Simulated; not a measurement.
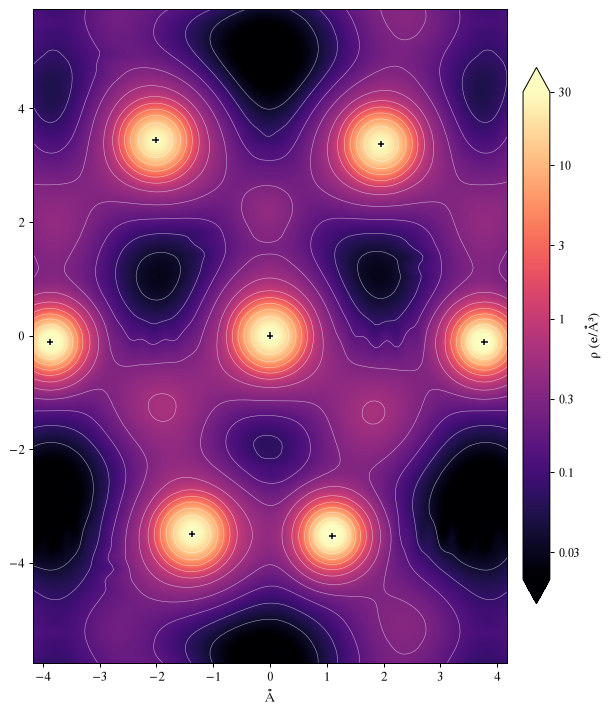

The valence pseudo-density on a plane through atoms (crosses mark nuclei in the plane).

Theory: DFT PBEsol, scalar-relativistic, plane waves, PAW.

Candidates:
A. ZnAs2, a = 9.23 Å, b = 7.65 Å, c = 7.99 Å, α = 90.00°, β = 102.51°, γ = 90.00°. Space group P2₁/c.
B. AgTe4Au, a = 8.96 Å, b = 4.50 Å, c = 10.21 Å, α = 90.00°, β = 124.12°, γ = 90.00°. Space group P2/c; changed on purpose from its base cell (volume × 1.06, shape and atoms relaxed).

**Which system is this?**

Candidate A: ZnAs2 on the (101̄) plane of the conventional cell, which holds Zn and As. Zn–As (2.47 Å): ρ is about 0.44 e/Å³ halfway.

Time and hardware: of two timed runs behind this, the shorter needed 4.9 min of wall time and the longer 18 min, on 8 threads of AMD EPYC (Zen 3) or Intel Xeon at 2.5 GHz (Skylake/Cascade Lake). Shared hosts; development build.
